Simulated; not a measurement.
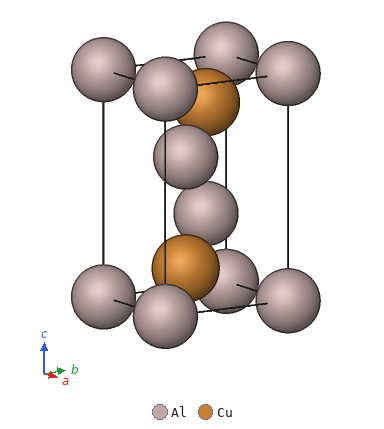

A spheres-only picture of a crystal structure, seen slightly off an axis. The lines enclose the conventional unit cell; boundary atoms appear with their images. Cell: a = 4.102 Å, b = 4.102 Å, c = 4.990 Å, α = 90.00°, β = 90.00°, γ = 120.00°.

Explain the picture.

The solid is Al₃Cu₂. The symmetry is that of P-3m1 (No. 164), on a primitive hexagonal lattice. Cell content: 3 Al, 2 Cu, that is 1 formula unit. Each Cu atom is coordinated by eight Al in a cubic arrangement at about 2.4 to 2.6 Å. Al takes two kinds of site: 1a with six Cu at about 2.5 Å; 2d with five Cu at about 2.4 to 2.6 Å. Some metal-metal contacts may not be counted.

The model was built from a structure listed in the Materials Project. Atoms and cell were optimised with the program, DFT r2SCAN, scalar-relativistic, plane waves, PAW.

Cost: the r2SCAN cell relaxation behind this (5 atoms in its input) took 64 s of wall time on one thread of Intel Xeon 6975P-C (Granite Rapids), with a peak memory of 0.76 GiB. The host was shared, so the time is rough. The program was a development build.
